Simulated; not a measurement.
# Field-gradient calculation, with input and output: V$_{2}$O$_{3}$ (part 1 of 2)

The run: field-gradient calculation of V$_{2}$O$_{3}$ (10 atoms in the cell). Method and program: DFT, PBEsol, plane-wave PAW, default files, scalar-relativistic, frozen cores, spin-polarised.

It belongs to a series of runs on one base structure; here: functional PBEsol at the relaxed positions. Figures and captions count atoms from 1; the log counts them from 0 in places.

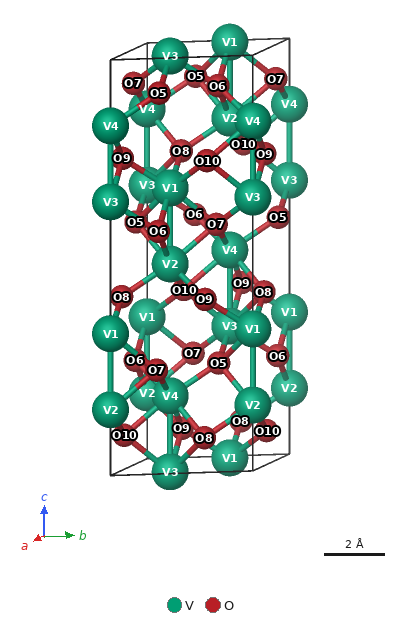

Figure 1. The structure (ball-and-stick view of the cell 3 times as large as that of the calculation, set on its symmetry axes, seen slightly off an axis; atoms are numbered from 1 in the order of the input). Near neighbours in the crystal (not all of them lie inside the picture): V has 6 O at 1.98 to 2.05 Å and 1 V at 2.56 Å; O has 4 V at 1.98 to 2.05 Å.

Key numbers:

```json
{"quantity": "outcome", "value": "converged"}
{"quantity": "space group (tolerance 0.01 Å)", "value": "R-3c (167)"}
{"quantity": "electrons treated", "value": "88"}
{"quantity": "free energy", "value": "−14914.2567 eV"}
{"quantity": "Fermi energy", "value": "13.153 eV"}
{"quantity": "net moment of the cell", "value": "4.45 μB"}
{"quantity": "integrated absolute moment", "value": "4.63 μB"}
{"quantity": "pressure", "value": "−10.95 GPa"}
{"quantity": "field gradient V_zz (10²¹ V/m²)", "value": "V −1.36, V −1.36, V −1.36, V −1.36, O −3.90, O −3.90, O −3.90, O −3.90 (the first 8 of 10 sites)"}
{"quantity": "largest force (length of the vector), held atoms and coordinates included", "value": "0.091 eV/Å"}
{"quantity": "hardware", "value": "4 threads of Intel Xeon (Granite Rapids), 32 GiB of memory available, shared host"}
{"quantity": "wall time", "value": "13 s (CPU time 47 s)"}
{"quantity": "peak memory", "value": "1 GiB"}
```

Remarks:

The program warns: the PAW datasets were made with another functional. The cell is under a tension of 11.0 GPa at this level, so it is not at its equilibrium volume.

The input:
```yaml
crystal:
  lattice:
    - [2.4709073542, 1.4265790261, 4.6634305105]
    - [-2.4709073542, 1.4265790261, 4.6634305105]
    - [0.0, -2.8531580522, 4.6634305105]
  atoms:
    - { symbol: V, position: [0.3414049231, 0.3414049231, 0.3414049231], spin: 2.0 }
    - { symbol: V, position: [0.1585950769, 0.1585950769, 0.1585950769], spin: 2.0 }
    - { symbol: V, position: [0.6585950769, 0.6585950769, 0.6585950769], spin: 2.0 }
    - { symbol: V, position: [0.8414049231, 0.8414049231, 0.8414049231], spin: 2.0 }
    - { symbol: O, position: [0.9269047916, 0.25, 0.5730952084] }
    - { symbol: O, position: [0.5730952084, 0.9269047916, 0.25] }
    - { symbol: O, position: [0.25, 0.5730952084, 0.9269047916] }
    - { symbol: O, position: [0.0730952084, 0.75, 0.4269047916] }
    - { symbol: O, position: [0.4269047916, 0.0730952084, 0.75] }
    - { symbol: O, position: [0.75, 0.4269047916, 0.0730952084] }
magnetization:
  spin_polarized: true
kpoints:
  mp_grid: { grid: [9, 9, 9] }
scf:
  occupations: { method: fermi_dirac, width: 0.05 }
hamiltonian:
  xc: pbesol
  pseudopotentials: { kind: paw, frozen_core: stored }
output:
  forces: true
  stress: true
  populations: true
  efg: { quadrupole_moments_barn: { V: -0.052, O: -0.02558 } }
```

Launch command:
```bash
dft run input.yaml --threads 4 --pin off --max-ram 8192MiB --backend cpu --events-out ev --progress --plain --runs-dir out
```

The program's output:
```
Warning: [file] the record states the generating functional pbe (its physics header spells it `PBE`), which answers neither for hamiltonian.xc's functional nor for the pbesol family's, and the run keeps its frozen core as the file was made (hamiltonian.pseudopotentials.frozen_core says where one is remade) — results may be inconsistent (PPs are generated against a specific XC)
Warning: [file] the record states the generating functional pbe (its physics header spells it `PBE`), which answers neither for hamiltonian.xc's functional nor for the pbesol family's, and the run keeps its frozen core as the file was made (hamiltonian.pseudopotentials.frozen_core says where one is remade) — results may be inconsistent (PPs are generated against a specific XC)
Engine: dft, x86_64-unknown-linux-gnu
Pseudopotentials: kind: paw
Pseudopotential: V, paw, valence charge 13, recommended cutoff 420 eV (normal), V.paw
Pseudopotential: O, paw, valence charge 6, recommended cutoff 420 eV (normal), O.paw
Functional definition: PBEsol
  exchange = pbesol_x
  correlation = pbesol_c
Crystal: 10 atoms, lattice volume = 98.630 Å³
Basis set: ecut = 420 eV, 1899 PW (Γ), exchange–correlation on 80×80×80 points (8 copies of the dense FFT grid, shifted against one another)
Bands: 58, of which v1, the nominal top of the filled ones, is band 44 counted from 1 (43 counted from 0)
Symmetry: 12 space group operations
Space group: R-3c (ITA 167), of the structure as read, at distance tolerance 4.6e-5 Å
Magnetic group: BNS 167.103 (UNI 1333), of the structure as read, at distance tolerance 4.6e-5 Å
k-points: 85 of 729
Non-local potential: V, projectors of the file, l = 0: 3, l = 1: 2, l = 2: 3, l = 3: 1
Non-local potential: O, projectors of the file, l = 0: 2, l = 1: 2, l = 2: 1
PAW form: soft (Blöchl's): semilocal exchange-correlation on the pseudo side does not see the compensation charge
PAW frozen core: V, as the file was generated: the input asks for it (`frozen_core: stored`)
PAW frozen core: O, as the file was generated: the input asks for it (`frozen_core: stored`)
PAW one-centre angular grid: V, 590 points (default); XC on 64 Gauss nodes
PAW one-centre angular grid: O, 110 points (default); XC on 64 Gauss nodes
Initial density: superposition of atomic densities (chi_scale 0.1, normalization cell, long waves kept (reshape's long-wave potential 0.00 eV rms))
Starting moments: Σ|m| = 8 μB on 4 of 10 sites
Initial wavefunctions: pseudopotential atomic-orbital guess
Functional: x = pbesol(κ = 0.804, μ = 0.12345679012345678), c = pbesol(β = 0.046)
SCF iter   1: F=—  HF=-14913.139909 eV  |F-HF|=—  |Δ(HF+E_count)|=         —  Δρ=6.24e-2 (↑3.94e-2 ↓6.24e-2)  dr2=3.70e0  dr2_m=1.54e0  M=4.604 μB ∫|m|=5.019 μB  β_m=0.30  ethr=3.10e-3  ⟨swp⟩=6.3  Hψ=34395  notcnv=0  defer=2
Mixer restart at iter 1: flushing history
preconditioner: auto → Kerker (q_TF=auto, 2.677 Å⁻¹)  [metal: Δε(μ)=0.002 eV  Ē_g=9.848 eV  σ=0.050 eV  W_gap=0.01  n_scr=26 (ndim 8)  ℏωp=28.0 eV  f_vac=0.000  D(μ)=3.77/eV (n_scr^D=26)]
spin=Collinear: Kerker preconditioning applied to the charge; magnetization (m = ρ↑ − ρ↓) channel mixes plain (no charge-response kernel on spin).
SCF iter   2: F=—  HF=-14913.937675 eV  |F-HF|=—  |Δ(HF+E_count)|=   7.98e-1  Δρ=4.50e-2 (↑2.93e-2 ↓4.50e-2)  dr2=2.17e0  dr2_m=8.50e-1  M=4.561 μB ∫|m|=4.920 μB  β_m=0.65  ethr=3.10e-3  ⟨swp⟩=2.0  Hψ=12882  notcnv=0  defer=571
SCF iter   3: F=—  HF=-14914.317546 eV  |F-HF|=—  |Δ(HF+E_count)|=   3.80e-1  Δρ=6.55e-3 (↑5.73e-3 ↓6.55e-3)  dr2=3.01e-1  dr2_m=2.01e-3  M=4.473 μB ∫|m|=4.696 μB  β_m=0.70  ethr=2.46e-3  ⟨swp⟩=2.3  Hψ=15223  notcnv=0  defer=570
SCF iter   4: F=—  HF=-14914.237814 eV  |F-HF|=—  |Δ(HF+E_count)|=   7.97e-2  Δρ=4.57e-3 (↑4.57e-3 ↓4.09e-3)  dr2=8.37e-2  dr2_m=9.07e-4  M=4.443 μB ∫|m|=4.627 μB  β_m=0.85  ethr=3.42e-4  ⟨swp⟩=2.3  Hψ=15516  notcnv=0  defer=556
SCF iter   5: F=—  HF=-14914.254737 eV  |F-HF|=—  |Δ(HF+E_count)|=   1.69e-2  Δρ=1.14e-3 (↑1.14e-3 ↓1.12e-3)  dr2=5.46e-3  dr2_m=4.56e-5  M=4.444 μB ∫|m|=4.617 μB  β_m=0.93  ethr=9.52e-5  ⟨swp⟩=2.0  Hψ=16427  notcnv=0  defer=556
SCF iter   6: F=—  HF=-14914.256166 eV  |F-HF|=—  |Δ(HF+E_count)|=   1.43e-3  Δρ=7.05e-4 (↑7.05e-4 ↓4.44e-4)  dr2=1.14e-3  dr2_m=4.43e-5  M=4.449 μB ∫|m|=4.625 μB  β_m=0.96  ethr=6.20e-6  ⟨swp⟩=2.9  Hψ=17387  notcnv=0  defer=556
SCF iter   7: F=—  HF=-14914.256572 eV  |F-HF|=—  |Δ(HF+E_count)|=   4.06e-4  Δρ=2.78e-4 (↑2.78e-4 ↓2.45e-4)  dr2=2.85e-4  dr2_m=8.08e-7  M=4.447 μB ∫|m|=4.623 μB  β_m=0.98  ethr=1.29e-6  ⟨swp⟩=2.5  Hψ=15840  notcnv=0  defer=556
SCF iter   8: F=—  HF=-14914.256652 eV  |F-HF|=—  |Δ(HF+E_count)|=   8.07e-5  Δρ=6.44e-5 (↑6.44e-5 ↓5.78e-5)  dr2=1.28e-5  dr2_m=1.38e-7  M=4.446 μB ∫|m|=4.622 μB  β_m=0.99  ethr=3.24e-7  ⟨swp⟩=2.0  Hψ=14118  notcnv=0  defer=556
SCF iter   9: F=—  HF=-14914.256665 eV  |F-HF|=—  |Δ(HF+E_count)|=   1.30e-5  Δρ=4.16e-5 (↑4.16e-5 ↓2.34e-5)  dr2=3.59e-6  dr2_m=1.03e-7  M=4.446 μB ∫|m|=4.622 μB  β_m=1.00  ethr=1.45e-8  ⟨swp⟩=2.0  Hψ=13221  notcnv=0  defer=556
SCF iter  10: F=—  HF=-14914.256665 eV  |F-HF|=—  |Δ(HF+E_count)|=   9.62e-8  Δρ=4.51e-6 (↑4.00e-6 ↓4.51e-6)  dr2=5.04e-8  dr2_m=2.12e-9  M=4.446 μB ∫|m|=4.622 μB  β_m=1.00  ethr=4.08e-9  ⟨swp⟩=2.5  Hψ=16539  notcnv=0  defer=556
SCF iter  11: F=-14914.256665 eV  HF=-14914.256665 eV  |F-HF|=4.92e-9  |Δ(HF+E_count)|=   1.96e-8  Δρ=1.84e-6 (↑1.84e-6 ↓1.32e-6)  dr2=7.08e-9  dr2_m=2.46e-10  M=4.446 μB ∫|m|=4.622 μB  ethr=5.73e-11  ⟨swp⟩=7.9  Hψ=33636  notcnv=0
SCF 1 converged in 11 iterations: F = -14914.256665 eV  dr2 = 7.08e-9
  greatest PAW one-centre occupation: 1.000 electrons in one spin orbital (limit 2), on the V atom at site 3 (counted from 0), in its partial waves of l = 0
```

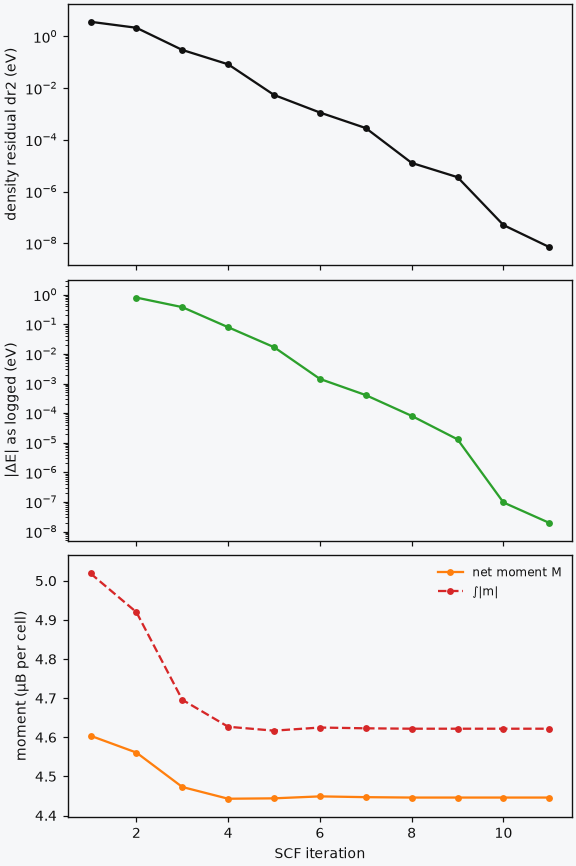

Figure 2. Convergence of the self-consistent field: density residual dr2, size of the energy change and magnetic moment against the SCF iteration. The residual falls at every step. The net moment goes from 4.6 to 4.4 μB per cell.

```
SCF converged after 11 iterations
Magnetization: 4.4460 μB (46.2230 up, 41.7770 down)
Absolute magnetization: 4.6251 μB (∫|ρ↑−ρ↓|, with the PAW one-centre terms)
Spin contamination: 0.0727 ħ² per cell (⟨S²⟩ above its minimum at these occupations)
Per-site moments (μB) at R_I (Å): [(0.8431860339717612, 0.815465290018356), (0.8431860339717616, 0.8154652900183561), (0.8431860339717614, 0.8154652900183561), (0.8431860339717616, 0.815465290018356), (-0.005428565370585587, 0.815465290018356), (-0.005428565370585684, 0.8154652900183561), (-0.0054285653705855854, 0.8154652900183561), (-0.005428565370585434, 0.8154652900183561), (-0.005428565370585306, 0.815465290018356), (-0.005428565370585569, 0.8154652900183561)]
Free energy (F): -14914.256665 eV
Harris-Foulkes:  -14914.256665 eV  (|F-HF|=4.92e-9)
Internal energy: -14914.227413 eV  (E = F + TS)
E sigma→0 (E₀):  -14914.242039 eV
Entropy (-TS):   -0.029252 eV (-2.925 meV/atom)
Fermi energy:    13.153430 eV
--- Per-component energies (eV) ---
  E_band       = -740.342122
  E_kinetic    = 2387.359578
  E_local      = -6092.656430  (includes V_loc(G=0)·N_el)
  E_nonlocal   = 100.402524
  E_hartree    = 2539.512477
  E_xc         = -952.281974
  E_vxc        = -1216.998352  (∫ρ·V_xc dr)
  E_paw        = -5256.725569  (= ΣΔE_a)
  E_vpaw       = -997.485893  (= ΣTr[D̂ρ^β])
  E_aug_tail   = 0.015724  (compensation charges beyond the density's cutoff)
  E_ewald      = -7639.853742
  E_smearing   = -0.029252  (= −TS)
  E_closure    = -0.000000  (closes the sum)
  Σ components = -14914.256665   (vs F -14914.256665, Δ=0.00e0)
--- Forces (eV/Å), atoms counted from 1 ---
  atom   1  V      0.00000000    -0.00000000    -0.09136083
  atom   2  V      0.00000000     0.00000000     0.09136083
  atom   3  V     -0.00000000     0.00000000     0.09136083
  atom   4  V     -0.00000000    -0.00000000    -0.09136083
  atom   5  O      0.03388413     0.05868903    -0.00000000
  atom   6  O     -0.06776826    -0.00000000     0.00000000
  atom   7  O      0.03388413    -0.05868903     0.00000000
  atom   8  O     -0.03388413    -0.05868903     0.00000000
  atom   9  O      0.06776826    -0.00000000     0.00000000
  atom  10  O     -0.03388413     0.05868903    -0.00000000
  max |Σ_I F_I| component: 2.89e-17 eV/Å
--- Stress (GPa, compression-positive) ---
      -13.090738      -0.000000      -0.000000
       -0.000000     -13.090738       0.000000
       -0.000000       0.000000      -6.682585
  P = ⅓ Tr σ = -10.9547 GPa (-109.547 kbar)
```
